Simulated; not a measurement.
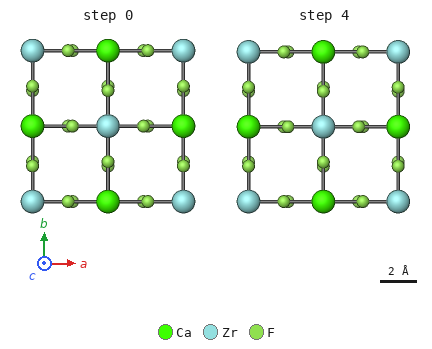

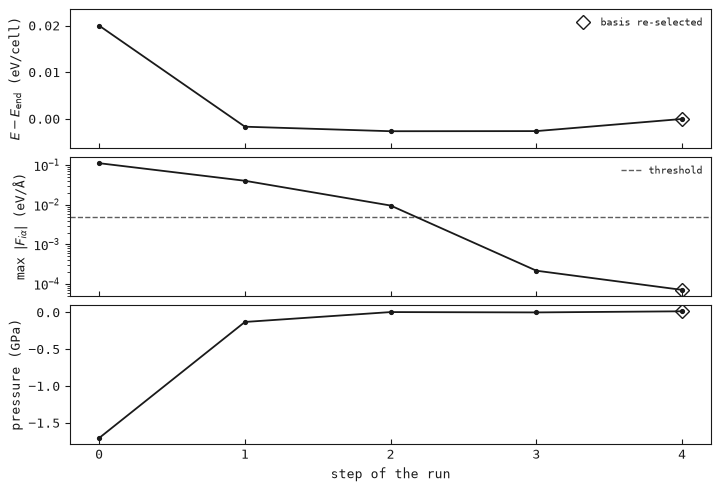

First and last geometry of a relaxation of solid CaZrF$_{6}$ (built on the database structure type), with the history of the run. The picture is a ball-and-stick view of the conventional cell (4 times the calculation's cell), seen along the c axis. Lengths and directions refer to the drawn axes.

The calculation used DFT, r2SCAN, plane waves, PAW. Set-up: plane-wave cutoff 500 eV; k-point mesh 6 × 6 × 6; occupations fermi dirac; smearing width 0.02 eV; no spin polarisation; cell and atoms relaxed; force threshold 0.005 eV/Å.

What do the curves and the structures tell?

It converged. Over 3 accepted moves (4 points after the start) the energy falls by 20.0 meV per cell of the calculation. The largest force component goes from 0.11 to under 0.0001 eV/Å. Pressure: −1.70 GPa at the start and 0.01 GPa at the end. The SCF was repeated once at an unchanged geometry on a basis and grid sized afresh for the cell, which shifted the energy by 2.6 meV per cell of the calculation at most. The largest moves relative to the cell, 0.005 Å, are those of F atoms. Ca and Zr stay in place. Cell: a = b = c 8.606 → 8.532 Å (−0.9 %). Volume −2.5 %. Among the contacts that change: Ca–F 2.276 → 2.252 Å, F–Zr 2.027 → 2.015 Å. The space group stays Fm-3m (No. 225).

Cost: the r2SCAN relaxation behind this (8 atoms in its input) needed 7.9 s of wall time on 4 threads of Intel Xeon 6975P-C (Granite Rapids), with a peak memory of 0.98 GiB. Command: `dft run input.yaml --threads 4 --pin off --max-ram 7372MiB --backend cpu --events-out ev --progress --plain --runs-dir out`. The host was shared, so the time is rough. The program was a development build.
